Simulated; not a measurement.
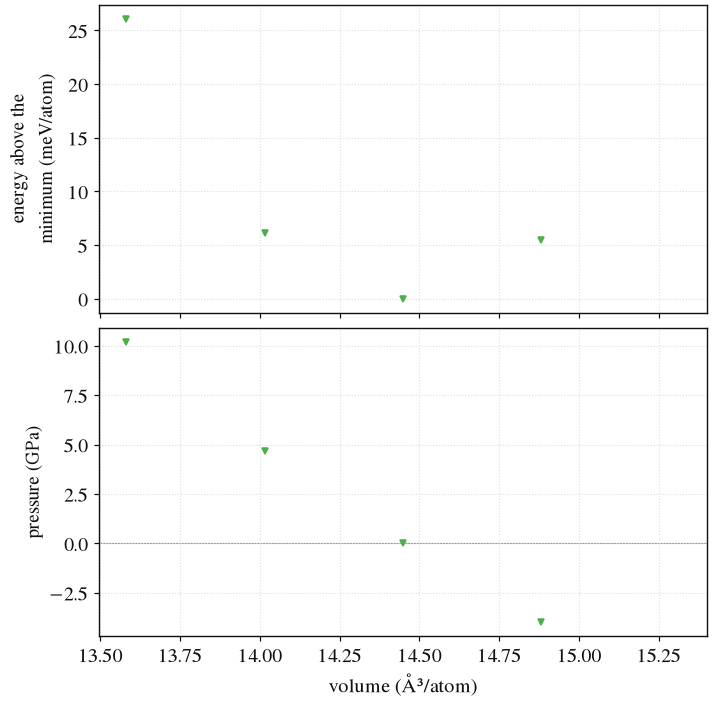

The picture above shows the energy above the minimum and pressure against volume for In₃GaN₄, space group P3m1 (No. 156).

The given structure:
```xyz
8
Lattice="3.4467 0.0000 0.0000 -1.7234 2.9850 0.0000 0.0000 0.0000 11.2348" Properties=species:S:1:pos:R:3 pbc="T T T"
In    0.0000    0.0000    8.4187
In    0.0000    1.9900    0.0972
In    0.0000    1.9900    5.5031
Ga    0.0000    0.0000    2.7736
N     0.0000    0.0000    0.8437
N     0.0000    0.0000    6.2670
N     0.0000    1.9900    3.3266
N     0.0000    1.9900    9.1799
```

Computed with an electronic-structure code: third-order Birch-Murnaghan fit to density functional energies at scaled volumes of the given relaxed cell, shape and atoms relaxed at each volume (as far as symmetry leaves them free); energies count from the fitted minimum; plane waves with PAW datasets, Γ-centred k mesh. Level: PBEsol, no spin polarisation.

wave cutoff 420 eV; k mesh 12×12×4; occupations Gaussian; smearing width 0.1 eV.

The point at volume 15.316 Å³/atom is left out of the plot. What does the calculation give there?

```tsv
volume (Å³/atom)	energy above the minimum (meV/atom)	pressure (GPa)
15.316	20.9	-7.32
```

Limits of the calculation: a crossing between the sampled k points may be missed; the gap is small or closes, and spin-orbit coupling could change it; no spin polarisation, a magnetic state may lie lower.

Wall-clock times with 8 atoms in the input, where recorded: PBEsol fixed-volume relaxation (4 runs), 48 to 69 s each; PBEsol cell relaxation, 2 min. They ran on 2 threads of Intel Xeon Platinum 8488C (Sapphire Rapids). Each time covers all that its run computed. The hosts were shared, so the times are rough. The program was a development build.
